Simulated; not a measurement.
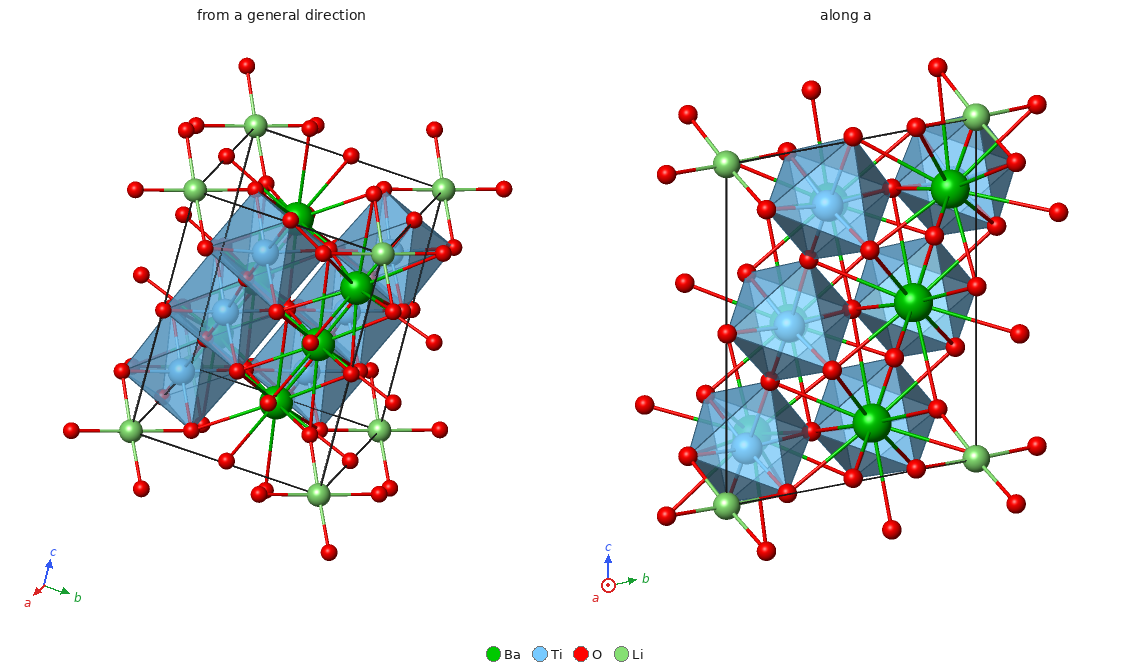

The image is a polyhedral drawing of a crystal, viewed from a general direction and along the a axis. The parallelepiped is the simulation cell. Some atoms of the next cells are drawn as well.

Bond cut-offs: Ba–O up to 3.57 Å, Li–O up to 2.52 Å, O–Ti up to 2.51 Å (cut-off distances).

The composition is Ba6LiTi6O18.

Describe the coordination of Li.

Answer. Four O in a square planar arrangement.

What does the coordination shell of Ti look like?

Answer. Each Ti has six O in a distorted octahedral arrangement.

How far does the bonding extend?

Answer. The bonds build a three-dimensional framework.

The structure was taken from a structure listed in the Materials Project, repeated into a supercell with a point defect put in. The atoms were relaxed in a fixed cell with DFT PBE, scalar-relativistic, plane waves, PAW.

The PBE relaxation behind this (31 atoms in its input) took 2.9 min (wall time) on 8 threads of Arm Neoverse V2, with a peak memory of 2.4 GiB. The host was shared with other jobs. The program was a development build.
